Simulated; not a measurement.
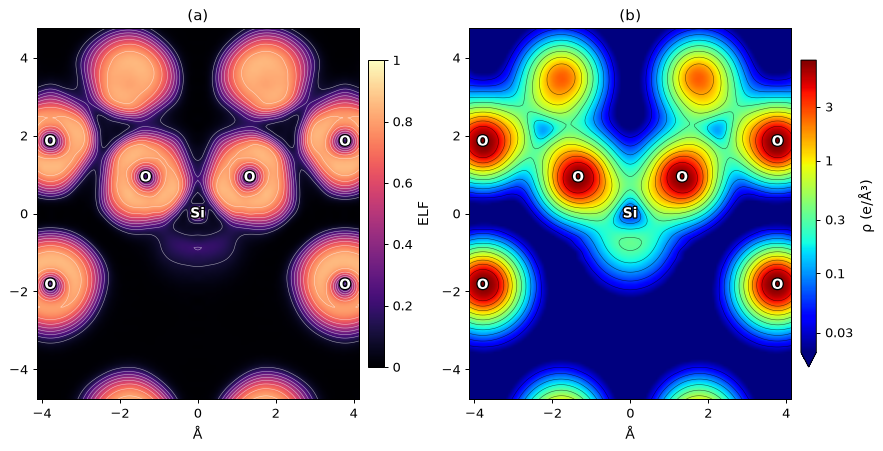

SiO2. (a) electron localisation function; (b) valence charge density (pseudo) on the (100) plane of the calculation cell.

Space group P6₂22; a cell that goes back to a database of computed crystals (as listed there, or changed since), not necessarily the ambient phase.

Theory: DFT PBE, scalar-relativistic, plane waves, PAW.

In a PAW calculation such maps are meaningful between the atoms, not at the nuclei.

```
Si O
1.0
     5.10538    0.00000    5.58505
     5.10538    0.00000   -5.58505
     0.00000    8.84278    0.00000
Si O
12 24
Cartesian
  3.8290 2.2107 3.7233
  3.8290 2.2107 -1.8617
  6.3817 6.6321 3.7233
  6.3817 6.6321 -1.8617
  6.3817 2.2107 -3.7233
  6.3817 2.2107 1.8617
  3.8290 6.6321 1.8617
  3.8290 6.6321 -3.7233
  7.6581 0.0000 0.0000
  2.5527 0.0000 0.0000
  0.0000 4.4214 0.0000
  5.1054 4.4214 0.0000
  2.5527 2.5819 2.7925
  2.5527 2.5819 -2.7925
  5.1054 7.0033 2.7925
  5.1054 7.0033 -2.7925
  4.1457 3.5017 -0.9309
  9.2511 3.5017 -0.9309
  6.6984 7.9230 -0.9309
  1.5930 7.9230 -0.9309
  0.9597 3.5017 0.9309
  6.0650 3.5017 0.9309
  3.5123 7.9230 0.9309
  8.6177 7.9230 0.9309
  5.1054 1.8395 -2.7925
  5.1054 1.8395 2.7925
  2.5527 6.2609 2.7925
  2.5527 6.2609 -2.7925
  8.6177 0.9197 -0.9309
  3.5123 0.9197 -0.9309
  0.9597 5.3411 -0.9309
  6.0650 5.3411 -0.9309
  1.5930 0.9197 0.9309
  6.6984 0.9197 0.9309
  4.1457 5.3411 0.9309
  9.2511 5.3411 0.9309
```

### Describe what can be read from this map.

Atoms in the plane: Si and O. Atoms just off the plane (Si, 0.3 Å away and O, 0.5 Å away) can leave unmarked features too. Si–O (1.62 Å): ρ is about 1.2 e/Å³ halfway; the ELF peaks at about 0.85 between the atoms (a polar covalent bond). Between the atoms the lowest density in this plane is 0.006 e/Å³. The ELF also peaks beside O, away from the bonds: lone-pair regions.

Run time: a run of the PBE single point behind this (36 atoms in its input) took 6.1 s of wall time on 4 threads of Arm Neoverse V1, with a peak memory of 0.91 GiB. Launch command: `dft run input.yaml --threads 4 --pin off --max-ram 10240MiB --backend cpu --events-out ev --progress --plain --runs-dir out`. The host was shared with other jobs. The program was a development build.
